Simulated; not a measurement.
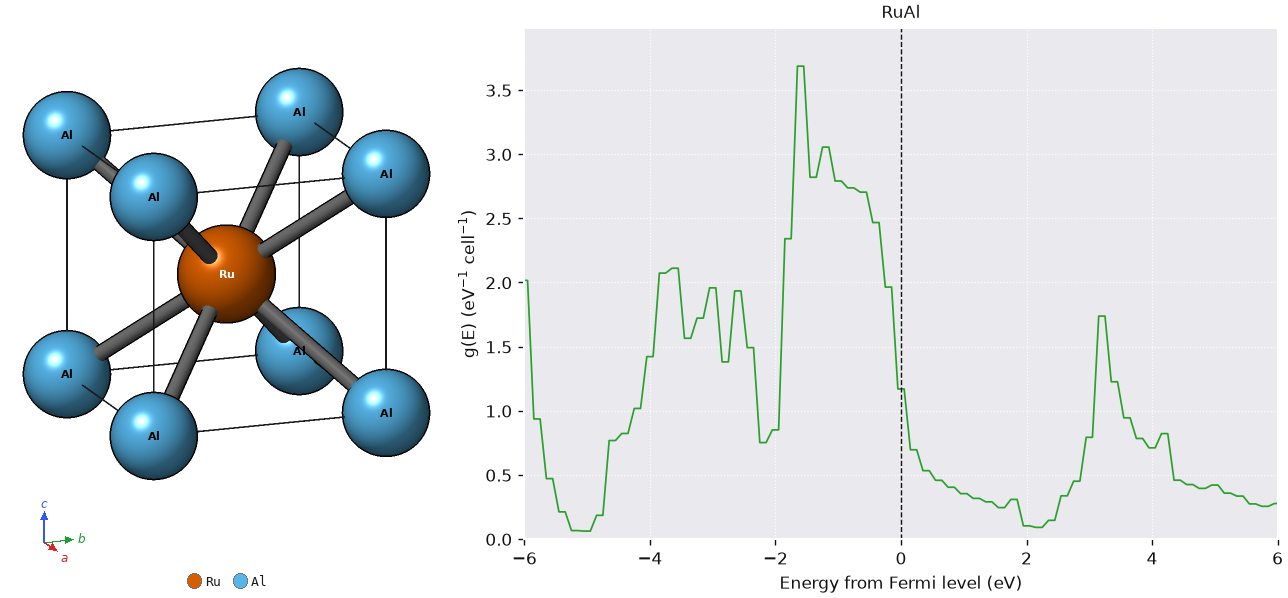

Density of states, beside the structure. Energies are counted from the Fermi level.

Input of the run:

```yaml
crystal:
  lattice:
    - [2.9916, 0.0, 0.0]
    - [0.0, 2.9916, 0.0]
    - [0.0, 0.0, 2.9916]
  atoms:
    - { symbol: Ru, position: [0.5, 0.5, 0.5] }
    - { symbol: Al, position: [0.0, 0.0, 0.0] }
kpoints:
  mp_grid: { grid: [9, 9, 9] }
scf:
  occupations: { method: gaussian, width: 0.05 }
hamiltonian:
  xc: r2scan
  pseudopotentials: { kind: all_electron, lapw: { basis_error: 0.001 } }
  hubbard:
    sites: [{ species: Ru, l: d, u_eff: 3.5 }]
    double_counting: fll
    projectors: ortho-atomic
output:
  forces: true
  stress: true
  eigenvalues: true
  dos: { projected: false, de: 0.2, e_range: [-14, 8] }
  hubbard: {}
```

System: CsCl-type RuAl, space group Pm-3m, 2 atoms in the cell.

Method: r2SCAN, Ru d U = 3.5 eV, all-electron LAPW, no spin polarisation, no spin-orbit coupling, 9×9×9 k mesh in the self-consistent step, Gaussian smearing of 0.05 eV.

What is the density of states at the Fermi level?

Answer. It is a metal. The density of states is about 1.2 per eV and cell at the Fermi level (mean within 0.1 eV) and changes fast nearby: within 0.3 eV it runs from 0.61 to 2.2 per eV and cell.

The density of states comes from the program's own step for it, whose mesh and broadening can differ from those of the self-consistent step. U is the effective U less J, on atomic orbitals that reach past the spheres. The cell is at −4 GPa in this functional.

The run behind this (2 atoms in its input) took 11 s (wall time) on one thread of Arm Neoverse V2, with a peak memory of 0.37 GiB. The command was `dft run input.yaml --threads 1 --pin off --max-ram 3072MiB --backend cpu --events-out ev --progress --plain --runs-dir out`. The host was shared with other jobs. The program was a development build.
